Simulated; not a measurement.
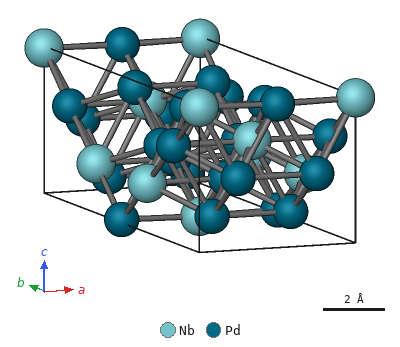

Solid NbPd$_{3}$ (built on the database_59 type), before the relaxation. Style: ball-and-stick. Shown: the cell of the calculation, slightly off an axis.

Case: structure listed in a database for this formula (Pmmn, No. 59).

Theory: DFT PBE, scalar-relativistic, plane waves, PAW.

The input:
```yaml
crystal:
  lattice:
    - [5.52747631, 0.0, 0.0]
    - [0.0, 13.72019726, 0.0]
    - [0.0, 0.0, 4.87978248]
  atoms:
    - { symbol: Nb, position: [0.5, 0.83555946, 0.66425468] }
    - { symbol: Nb, position: [0.0, 0.66444054, 0.33574532] }
    - { symbol: Nb, position: [0.0, 0.0, 0.98823722] }
    - { symbol: Nb, position: [0.0, 0.33555946, 0.33574532] }
    - { symbol: Nb, position: [0.5, 0.16444054, 0.66425468] }
    - { symbol: Nb, position: [0.5, 0.5, 0.01176278] }
    - { symbol: Pd, position: [0.75125844, 0.83255653, 0.16250127] }
    - { symbol: Pd, position: [0.74874156, 0.33255653, 0.83749873] }
    - { symbol: Pd, position: [0.75125844, 0.16744347, 0.16250127] }
    - { symbol: Pd, position: [0.74826646, 0.5, 0.51148286] }
    - { symbol: Pd, position: [0.75173354, 0.0, 0.48851714] }
    - { symbol: Pd, position: [0.24874156, 0.83255653, 0.16250127] }
    - { symbol: Pd, position: [0.74874156, 0.66744347, 0.83749873] }
    - { symbol: Pd, position: [0.5, 0.66567859, 0.3400442] }
    - { symbol: Pd, position: [0.24874156, 0.16744347, 0.16250127] }
    - { symbol: Pd, position: [0.0, 0.16567859, 0.6599558] }
    - { symbol: Pd, position: [0.24826646, 0.0, 0.48851714] }
    - { symbol: Pd, position: [0.25125844, 0.66744347, 0.83749873] }
    - { symbol: Pd, position: [0.5, 0.0, 0.97794423] }
    - { symbol: Pd, position: [0.5, 0.33432141, 0.3400442] }
    - { symbol: Pd, position: [0.25125844, 0.33255653, 0.83749873] }
    - { symbol: Pd, position: [0.0, 0.83432141, 0.6599558] }
    - { symbol: Pd, position: [0.0, 0.5, 0.02205577] }
    - { symbol: Pd, position: [0.25173354, 0.5, 0.51148286] }
basis:
  ecutwfc: 420
kpoints:
  mp_grid: { grid: [8, 4, 8] }
hamiltonian:
  xc: pbe
scf:
  occupations: { method: gaussian, width: 0.1 }
output:
  forces: true
  stress: true
  eigenvalues: true
relax:
  adjacent_minimum: "off"
  f_tol: 0.01
  max_steps: 80
  cell: { stress_tol: 0.05 }
```

Launched with:
```bash
dft run input.yaml --threads 4 --pin off --max-ram 10240MiB --backend cpu --events-out ev --progress --plain --runs-dir out
```

> What does the optimiser find from here?

The largest moves relative to the cell, 0.008 Å, are those of Pd19 and Pd23. Pd23 goes along +c. By element the largest moves are Pd 0.008 Å, Nb 0.008 Å. The drawn cell changes as follows: a 5.527 → 5.556 Å (+0.5 %), b 13.720 → 13.756 Å (+0.3 %), c 4.880 → 4.904 Å (+0.5 %); the volume changes by +1.3 %. Some distances before and after: Pd10–Pd23 2.854 → 2.873 Å, Nb3–Pd11 2.801 → 2.818 Å, Pd10–Pd24 2.783 → 2.798 Å, Nb1–Pd12 2.815 → 2.831 Å. The space group stays Pmmn (No. 59). After 2 accepted moves (4 points after the start) the energy has fallen by 38.0 meV per cell of the calculation. The largest force component goes from 0.038 to 0.00092 eV/Å. Pressure: 2.55 GPa at the start and −0.01 GPa at the end. The line search rejected the trial step at point 1 of the run, counted from 0. At 1 point the geometry stayed and the basis and grid were re-selected for the new cell (energy shift of 1.7 meV per cell of the calculation at most each time). Cost: 5.9 min on 4 threads of Intel(R) Xeon(R) 6975P-C (Granite Rapids), on a shared host, peak memory 4.9 GiB.

Step by step:

| step | E − E(0), meV/atom | largest force component, eV/Å | pressure, GPa | volume, Å³/atom | note |
| --- | --- | --- | --- | --- | --- |
| 0 | 0.00 | 0.0379 | 2.55 | 15.420 |  |
| 1 | 2.30 | 0.0336 | -3.71 | 15.927 | rejected |
| 2 | -1.51 | 0.0084 | -0.11 | 15.623 |  |
| 3 | -1.51 | 0.0009 | 0.00 | 15.615 |  |
| 4 | -1.58 | 0.0009 | -0.01 | 15.615 | same geometry, new basis |
